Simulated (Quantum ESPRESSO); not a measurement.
# MoTe2: single-point calculation

MoTe2 (6 atoms in the cell), computed with Kohn-Sham DFT of a periodic cell, PBEsol, GBRV 1.5 PBEsol, no spin polarisation (Quantum ESPRESSO 7.5).

The structure derives from a Materials Project entry.

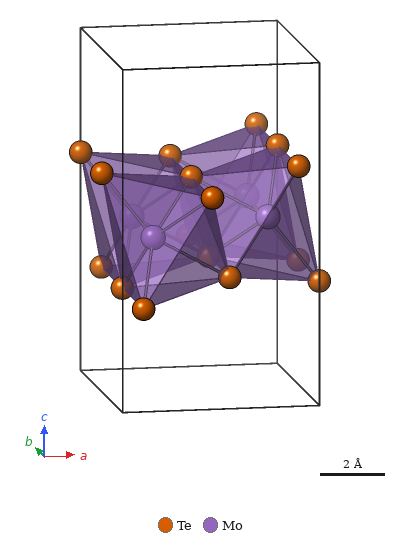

**Figure 1.** The structure (polyhedral view of the 1 × 2 repeat of the cell, with the vacuum cut short, seen slightly off an axis; polyhedra are completed across the faces of the cell).

## Input file
```
&CONTROL
  calculation = 'scf'
  prefix = 'pwscf'
  outdir = './tmp'
  pseudo_dir = './pseudo'
  tprnfor = .true.
  tstress = .true.
  disk_io = 'nowf'
/
&SYSTEM
  ibrav = 0
  nat = 6
  ntyp = 2
  ecutwfc = 45
  ecutrho = 360
  nbnd = 36
  occupations = 'smearing'
  smearing = 'fd'
  degauss = 0.00367493
/
&ELECTRONS
  conv_thr = 1.2d-09
  electron_maxstep = 120
  mixing_beta = 0.5
/
ATOMIC_SPECIES
Te   127.6000 te_pbesol_v1.uspp.F.UPF
Mo    95.9500 mo_pbesol_v1.uspp.F.UPF
CELL_PARAMETERS angstrom
   6.3616090156    0.0000000000    0.0000000000
   0.0000000000    3.4804030600    0.0000000000
  -0.0857412231    0.0000000000   36.1758904685
ATOMIC_POSITIONS crystal
Te     0.4292511000    0.7500000000    0.5407035800
Te     0.5707489000    0.2500000000    0.4592964200
Te     0.9208478700    0.2500000000    0.5565273200
Te     0.0791521300    0.7500000000    0.4434726800
Mo     0.1813475600    0.2500000000    0.4974653700
Mo     0.8186524400    0.7500000000    0.5025346300
K_POINTS automatic
3 7 1 0 0 0
```

Run as:
```bash
OMP_NUM_THREADS=1 mpirun -n 2 pw.x -in pw.in > pw.out
```

## Output
```
This program is part of the open-source Quantum ESPRESSO suite
     for quantum simulation of materials; please cite
         "P. Giannozzi et al., J. Phys.:Condens. Matter 21 395502 (2009);
         "P. Giannozzi et al., J. Phys.:Condens. Matter 29 465901 (2017);
         "P. Giannozzi et al., J. Chem. Phys. 152 154105 (2020);
          URL
     in publications or presentations arising from this work. More details at

     Message from routine setup:
     using ibrav=0 with symmetry is DISCOURAGED, use correct ibrav instead

     Subspace diagonalization in iterative solution of the eigenvalue problem:
     a serial algorithm will be used

     --------------------
     sticks:   dense  smooth     PW     G-vecs:    dense   smooth      PW
     Min        1129     567    162               311741   110099   16764
     Max        1130     568    163               311772   110100   16783
     Sum        2259    1135    325               623513   220199   33547

     Using Slab Decomposition

     bravais-lattice index     =            0
     lattice parameter (alat)  =      12.0217  a.u.
     unit-cell volume          =    5405.2072 (a.u.)^3
     number of atoms/cell      =            6
     number of atomic types    =            2
     number of electrons       =        52.00
     number of Kohn-Sham states=           36
     kinetic-energy cutoff     =      45.0000  Ry
     charge density cutoff     =     360.0000  Ry
     scf convergence threshold =      1.2E-09
     mixing beta               =       0.5000
     number of iterations used =            8  plain     mixing
     Exchange-correlation= SLA  PW   PSX  PSC
                           (   1   4  10   8   0   0   0)

     celldm(1)=  12.021699  celldm(2)=   0.000000  celldm(3)=   0.000000
     celldm(4)=   0.000000  celldm(5)=   0.000000  celldm(6)=   0.000000

     crystal axes: (cart. coord. in units of alat)
               a(1) = (   1.000000   0.000000   0.000000 )
               a(2) = (   0.000000   0.547095   0.000000 )
               a(3) = (  -0.013478   0.000000   5.686594 )

     reciprocal axes: (cart. coord. in units 2 pi/alat)
               b(1) = (  1.000000 -0.000000  0.002370 )
               b(2) = (  0.000000  1.827837 -0.000000 )
               b(3) = (  0.000000  0.000000  0.175852 )

     PseudoPot. # 1 for Te read from file:
     te_pbesol_v1.uspp.F.UPF
     Pseudo is Ultrasoft + core correction, Zval =  6.0
     Generated by new atomic code, or converted to UPF format
     Using radial grid of  891 points,  5 beta functions with:
                l(1) =   0
                l(2) =   0
                l(3) =   1
                l(4) =   1
                l(5) =   2
     Q(r) pseudized with  6 coefficients,  rinner =    1.800   1.800   1.800
                                                       1.800   1.800

     PseudoPot. # 2 for Mo read from file:
     mo_pbesol_v1.uspp.F.UPF
     Pseudo is Ultrasoft + core correction, Zval = 14.0
     Generated by new atomic code, or converted to UPF format
     Using radial grid of  889 points,  6 beta functions with:
                l(1) =   0
                l(2) =   0
                l(3) =   1
                l(4) =   1
                l(5) =   2
                l(6) =   2
     Q(r) pseudized with  6 coefficients,  rinner =    1.000   1.000   1.000
                                                       1.000   1.000

     atomic species   valence    mass     pseudopotential
     Te                6.00   127.60000     Te( 1.00)
     Mo               14.00    95.95000     Mo( 1.00)

      4 Sym. Ops., with inversion, found ( 2 have fractional translation)

   Cartesian axes

     site n.     atom                  positions (alat units)
         1        Te     tau(   1) = (   0.4219635   0.4103211   3.0747620  )
         2        Te     tau(   2) = (   0.5645585   0.1367737   2.6118325  )
         3        Te     tau(   3) = (   0.9133470   0.1367737   3.1647452  )
         4        Te     tau(   4) = (   0.0731750   0.4103211   2.5218493  )
         5        Mo     tau(   5) = (   0.1746428   0.1367737   2.8288838  )
         6        Mo     tau(   6) = (   0.8118793   0.4103211   2.8577106  )

     number of k points=     8  Fermi-Dirac smearing, width (Ry)=  0.0037
                       cart. coord. in units 2pi/alat
        k(    1) = (   0.0000000   0.0000000   0.0000000), wk =   0.0952381
        k(    2) = (   0.0000000   0.2611196   0.0000000), wk =   0.1904762
        k(    3) = (   0.0000000   0.5222391   0.0000000), wk =   0.1904762
        k(    4) = (   0.0000000   0.7833587   0.0000000), wk =   0.1904762
        k(    5) = (   0.3333333   0.0000000   0.0007900), wk =   0.1904762
        k(    6) = (   0.3333333   0.2611196   0.0007900), wk =   0.3809524
        k(    7) = (   0.3333333   0.5222391   0.0007900), wk =   0.3809524
        k(    8) = (   0.3333333   0.7833587   0.0007900), wk =   0.3809524

     Dense  grid:   623513 G-vectors     FFT dimensions: (  75,  40, 432)

     Smooth grid:   220199 G-vectors     FFT dimensions: (  54,  30, 300)

     Initial potential from superposition of free atoms

     starting charge      51.9973, renormalised to      52.0000

     negative rho (up, down):  4.356E-03 0.000E+00
     Starting wfcs are   42 randomized atomic wfcs

     Self-consistent Calculation

     iteration #  1     ecut=    45.00 Ry     beta= 0.50
     Davidson diagonalization with overlap
     ethr =  1.00E-02,  avg # of iterations =  3.6

     negative rho (up, down):  4.008E-03 0.000E+00

     total energy              =    -383.50949888 Ry
     estimated scf accuracy    <       1.70518579 Ry

     iteration #  2     ecut=    45.00 Ry     beta= 0.50
     Davidson diagonalization with overlap
     ethr =  3.28E-03,  avg # of iterations =  8.8

     negative rho (up, down):  1.411E-04 0.000E+00

     total energy              =    -382.47584747 Ry
     estimated scf accuracy    <      20.03711839 Ry

     iteration #  3     ecut=    45.00 Ry     beta= 0.50
     Davidson diagonalization with overlap
     ethr =  3.28E-03,  avg # of iterations =  5.2

     negative rho (up, down):  2.854E-04 0.000E+00

     total energy              =    -384.49748742 Ry
     estimated scf accuracy    <       0.21868381 Ry

     iteration #  4     ecut=    45.00 Ry     beta= 0.50
     Davidson diagonalization with overlap
     ethr =  4.21E-04,  avg # of iterations =  3.8

     negative rho (up, down):  6.018E-04 0.000E+00

     total energy              =    -384.50770710 Ry
     estimated scf accuracy    <       0.03667163 Ry

     iteration #  5     ecut=    45.00 Ry     beta= 0.50
     Davidson diagonalization with overlap
     ethr =  7.05E-05,  avg # of iterations =  7.4

     negative rho (up, down):  9.139E-04 0.000E+00

     total energy              =    -384.50923176 Ry
     estimated scf accuracy    <       0.00929445 Ry

     iteration #  6     ecut=    45.00 Ry     beta= 0.50
     Davidson diagonalization with overlap
     ethr =  1.79E-05,  avg # of iterations =  7.8

     negative rho (up, down):  1.704E-03 0.000E+00

     total energy              =    -384.50998304 Ry
     estimated scf accuracy    <       0.00171707 Ry

     iteration #  7     ecut=    45.00 Ry     beta= 0.50
     Davidson diagonalization with overlap
     ethr =  3.30E-06,  avg # of iterations =  9.2

     negative rho (up, down):  2.594E-03 0.000E+00

     total energy              =    -384.50996289 Ry
     estimated scf accuracy    <       0.00042701 Ry

     iteration #  8     ecut=    45.00 Ry     beta= 0.50
     Davidson diagonalization with overlap
     ethr =  8.21E-07,  avg # of iterations =  6.5

     negative rho (up, down):  3.594E-03 0.000E+00

     total energy              =    -384.51003112 Ry
     estimated scf accuracy    <       0.00002281 Ry

     iteration #  9     ecut=    45.00 Ry     beta= 0.50
     Davidson diagonalization with overlap
     ethr =  4.39E-08,  avg # of iterations =  5.6

     negative rho (up, down):  3.738E-03 0.000E+00

     total energy              =    -384.51003880 Ry
     estimated scf accuracy    <       0.00000272 Ry

     iteration # 10     ecut=    45.00 Ry     beta= 0.50
     Davidson diagonalization with overlap
     ethr =  5.23E-09,  avg # of iterations =  2.8

     negative rho (up, down):  3.725E-03 0.000E+00

     total energy              =    -384.51003934 Ry
     estimated scf accuracy    <       0.00000014 Ry

     iteration # 11     ecut=    45.00 Ry     beta= 0.50
     Davidson diagonalization with overlap
     ethr =  2.70E-10,  avg # of iterations =  4.0

     negative rho (up, down):  3.710E-03 0.000E+00

     total energy              =    -384.51003942 Ry
     estimated scf accuracy    <       0.00000001 Ry

     iteration # 12     ecut=    45.00 Ry     beta= 0.50
     Davidson diagonalization with overlap
     ethr =  2.25E-11,  avg # of iterations =  2.9

     negative rho (up, down):  3.712E-03 0.000E+00

     End of self-consistent calculation

          k = 0.0000 0.0000 0.0000 ( 27399 PWs)   bands (ev):

   -62.8800 -62.8222 -37.1381 -37.0921 -37.0347 -36.9283 -36.8881 -36.7212
   -14.7430 -13.7923 -12.9830 -12.7598  -7.5277  -6.8674  -6.5462  -5.8464
    -4.6144  -4.3599  -4.2391  -3.8469  -3.5852  -3.1922  -2.8354  -2.4993
    -2.2051  -1.7346  -1.2688  -0.8196  -0.2197   0.1781   0.3500   1.3424
     1.4712   1.4930   1.9870   2.1820

          k = 0.0000 0.2611 0.0000 ( 27542 PWs)   bands (ev):

   -62.8761 -62.8240 -37.1410 -37.1167 -37.0267 -36.9487 -36.8741 -36.7240
   -14.5181 -13.6506 -12.8808 -12.6176  -7.3020  -6.6339  -6.4614  -5.7620
    -4.8115  -4.7752  -4.3930  -4.2461  -3.6360  -3.2948  -3.0144  -2.7820
    -2.2437  -2.2185  -1.9246  -0.6369   0.0232   0.0396   0.1381   0.2718
     0.8558   1.3980   2.2891   2.4502

          k = 0.0000 0.5222 0.0000 ( 27586 PWs)   bands (ev):

   -62.8657 -62.8296 -37.1644 -37.1598 -37.0102 -36.9725 -36.8486 -36.7390
   -13.8906 -13.2761 -12.6515 -12.3167  -6.7947  -6.5903  -6.0690  -5.8714
    -5.6304  -4.9868  -4.8948  -4.7942  -4.3500  -3.7435  -3.6893  -3.3739
    -2.8488  -2.3541  -1.5964  -0.9089  -0.4608   0.0820   0.0924   0.2143
     1.1473   1.3289   2.9577   3.1049

          k = 0.0000 0.7834 0.0000 ( 27576 PWs)   bands (ev):

   -62.8522 -62.8393 -37.1956 -37.1895 -36.9934 -36.9825 -36.8127 -36.7714
   -13.0604 -12.8572 -12.5112 -12.2926  -6.8824  -6.7554  -6.5825  -6.1743
    -5.5757  -5.5631  -4.9840  -4.8316  -4.3698  -4.1844  -3.7091  -3.5257
    -3.2386  -2.9581  -0.9337  -0.7690  -0.4394  -0.3742  -0.0816   0.2479
     1.5817   1.6739   3.2674   3.6667

          k = 0.3333 0.0000 0.0008 ( 27401 PWs)   bands (ev):

   -62.8798 -62.8224 -37.1329 -37.0915 -37.0350 -36.9289 -36.8886 -36.7260
   -14.4160 -13.7228 -13.4889 -12.9186  -7.1050  -6.5794  -6.0037  -5.7195
    -4.9437  -4.2668  -4.0633  -4.0280  -3.8535  -3.1315  -3.0185  -2.6582
    -2.5097  -2.3200  -1.6854  -0.8375  -0.4499  -0.0451   0.7531   1.0906
     1.3388   1.7184   2.3523   2.5767

          k = 0.3333 0.2611 0.0008 ( 27509 PWs)   bands (ev):

   -62.8759 -62.8241 -37.1375 -37.1169 -37.0267 -36.9489 -36.8736 -36.7277
   -14.2046 -13.5671 -13.3533 -12.7883  -6.8467  -6.4058  -5.9005  -5.6654
    -5.2614  -4.8018  -4.4078  -4.0718  -3.9053  -3.3974  -3.1044  -3.0201
    -2.6750  -2.3613  -1.5334  -1.1565  -0.3673  -0.1407   0.3402   0.5858
     0.6635   1.4299   2.6865   2.8477

          k = 0.3333 0.5222 0.0008 ( 27597 PWs)   bands (ev):

   -62.8656 -62.8297 -37.1663 -37.1596 -37.0100 -36.9716 -36.8468 -36.7404
   -13.6284 -13.1802 -13.0063 -12.4735  -6.6921  -6.3119  -6.0972  -5.9679
    -5.4844  -5.2620  -4.9849  -4.7386  -4.2075  -3.6653  -3.3903  -3.1398
    -3.0453  -2.7289  -1.3549  -0.9519  -0.4500  -0.1760   0.2833   0.5116
     0.6492   1.3529   3.2834   3.4661

          k = 0.3333 0.7834 0.0008 ( 27666 PWs)   bands (ev):

   -62.8521 -62.8393 -37.1979 -37.1915 -36.9930 -36.9816 -36.8104 -36.7704
   -12.9662 -12.8211 -12.6111 -12.2921  -7.5023  -7.1358  -6.6427  -6.2833
    -5.3206  -5.2255  -4.8190  -4.5843  -4.0053  -3.9321  -3.6916  -3.5313
    -3.0594  -2.8312  -0.9698  -0.7540  -0.2339  -0.0728   0.2285   0.4661
     1.2673   1.4920   2.7939   3.0926

     the Fermi energy is    -1.9272 ev

!    total energy              =    -384.51003943 Ry
     estimated scf accuracy    <          4.5E-10 Ry
     smearing contrib. (-TS)   =      -0.00060275 Ry
     internal energy E=F+TS    =    -384.50943667 Ry

     The total energy is F=E-TS. E is the sum of the following terms:
     one-electron contribution =   -3839.78247812 Ry
     hartree contribution      =    1917.79158476 Ry
     xc contribution           =     -95.90709093 Ry
     ewald contribution        =    1633.38854761 Ry

     convergence has been achieved in  12 iterations

     negative rho (up, down):  3.712E-03 0.000E+00

     Forces acting on atoms (cartesian axes, Ry/au):

     atom    1 type  1   force =     0.00180232    0.00000000   -0.00591404
     atom    2 type  1   force =    -0.00180232    0.00000000    0.00591404
     atom    3 type  1   force =    -0.00174687    0.00000000   -0.00044315
     atom    4 type  1   force =     0.00174687    0.00000000    0.00044315
     atom    5 type  2   force =    -0.00081972    0.00000000    0.00103612
     atom    6 type  2   force =     0.00081972    0.00000000   -0.00103612

     Total force =     0.009297     Total SCF correction =     0.000022

     Computing stress (Cartesian axis) and pressure

     negative rho (up, down):  3.712E-03 0.000E+00
          total   stress  (Ry/bohr**3)                   (kbar)     P=       -4.19
  -0.00003587   0.00000000  -0.00000063           -5.28        0.00       -0.09
   0.00000000  -0.00004164   0.00000000            0.00       -6.13        0.00
  -0.00000063   0.00000000  -0.00000797           -0.09        0.00       -1.17

=------------------------------------------------------------------------------=
   JOB DONE.
=------------------------------------------------------------------------------=
```

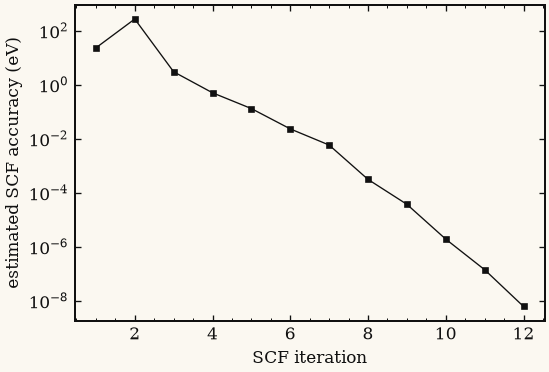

**Figure 2.** Convergence of the self-consistent field: estimated SCF accuracy against the iteration. The field takes 12 iterations in all.

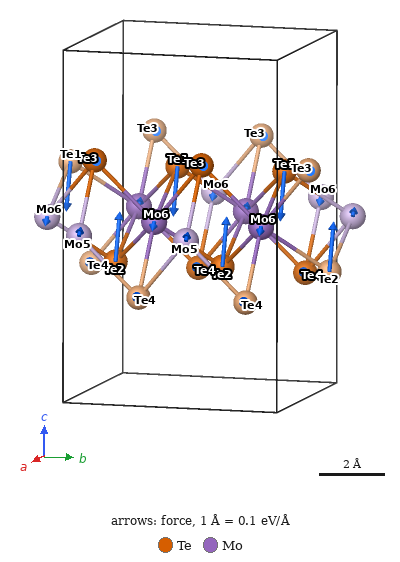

**Figure 3.** Forces on the atoms as blue arrows (ball-and-stick view of the 1 × 2 repeat of the cell, with the vacuum cut short, seen slightly off an axis; neighbours outside the cell are drawn fainter; atoms are numbered from 1 in the order of the input). The largest act on Te1, Te2 (0.16 eV/Å). The geometry is not a stationary point of this energy.

## Results in brief

| quantity | value |
| --- | --- |
| outcome | converged |
| space group (tolerance 0.01 Å) | P2₁/m (11) |
| electrons treated | 52 |
| free energy | −5231.5256 eV |
| Fermi energy | −1.927 eV |
| gap on the k-point mesh | none (metallic) |
| pressure | −0.42 GPa |
| largest force (length of the vector) | 0.159 eV/Å |
| hardware | 2 threads of Intel Xeon (Granite Rapids), 16 GiB of memory available, shared host |
| wall time | 1.8 min (CPU time 3.7 min) |
| peak memory | 2.3 GiB |

## Remarks

Notes on the run: negative rho. Points of doubt noted for this run: coarse mesh.
